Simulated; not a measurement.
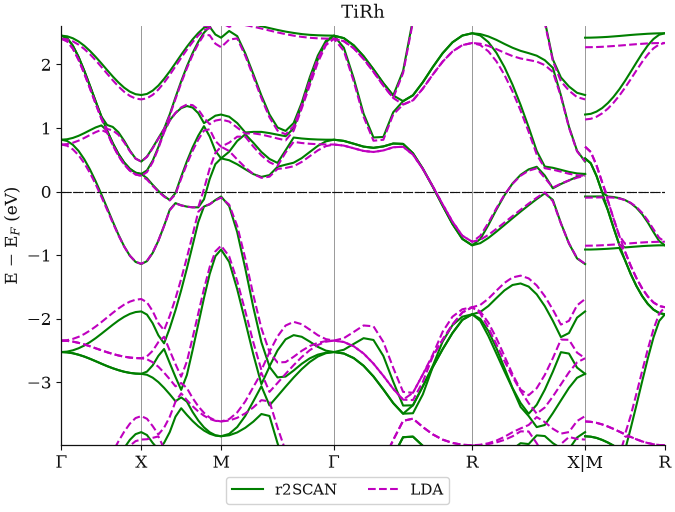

Band structures of CsCl-type TiRh, space group Pm-3m, 2 atoms in the cell (cubic a = 3.115 Å), by two methods on the same cell. Each is counted from its own Fermi level.

How do the methods compare?

Answer. Both give a metal. Levels within 1 eV of the Fermi level in either run differ by 0.05 eV on average and by 0.18 eV at most (at M). Filled levels 1 to 5 eV under it lie 0.23 eV deeper on average in r2SCAN than in LDA.

Settings. r2SCAN: built-in PAW, no spin polarisation, no spin-orbit coupling, 9×9×9 k mesh, 500 eV cutoff, Fermi-Dirac smearing of 0.05 eV. LDA: built-in PAW, no spin polarisation, no spin-orbit coupling, 9×9×9 k mesh, 420 eV cutoff, Fermi-Dirac smearing of 0.05 eV.

Bands are joined in order of energy. The cell is at −13 GPa in LDA and −5 GPa in r2SCAN. The PAW data sets were made with another functional. The cell comes from a database of computed structures, and whether it is the stable form of this composition wasn't checked.

Wall time of the runs with 2 atoms in the input: r2SCAN band structure, 2.8 s on 2 threads of Arm Neoverse V2; LDA band structure, 2.9 s on 2 threads of Arm Neoverse N1. This isn't a like-for-like benchmark. The hosts were shared with other jobs. The program was a development build.
